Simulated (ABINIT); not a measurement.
```
As Ga
1.0
     3.99359    0.00000    0.00000
    -1.99680    3.45855    0.00000
     0.00000    0.00000    6.58611
As Ga
2 2
Direct
  0.66667 0.33333 0.87402
  0.33333 0.66667 0.37402
  0.66667 0.33333 0.49998
  0.33333 0.66667 0.99998
```

Space group P6₃mc; a cell that goes back to a database of computed crystals (as listed there, or changed since), not necessarily the ambient phase; computed pressure about 3 GPa in this cell.

The calculation used Kohn-Sham DFT of a periodic cell, PBE, JTH PAW PBE v2.0 in ABINIT 10.8.3.

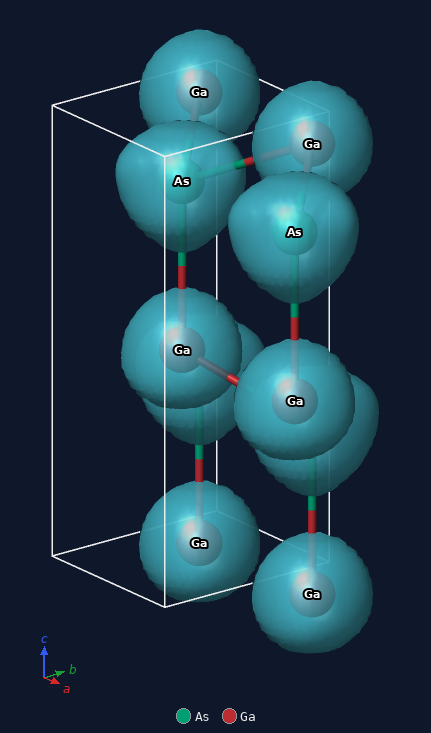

GaAs. Isosurface of the valence charge density (pseudo) at 0.6 e/Å³ (cyan), seen slightly off an axis. Sticks mark near contacts.

In a PAW calculation such maps are meaningful between the atoms, not at the nuclei.

How is the density connected at this value?

At this value the density breaks into separate islands; it holds about 75 % of the electrons treated as valence. It bridges none of the near contacts. It is pinched off along the sampled Ga–As (2.45 Å) contacts. On the grid the lowest density along these lines, outside the cores, is 0.48 e/Å³ (Ga–As, 2.45 Å).

The PBE single point behind this (4 atoms in its input) took 65 s on one thread of Intel Xeon 6975P-C (Granite Rapids). Command: `abinit run.abi > log 2>&1`. The host was shared with other jobs, which can slow a run.
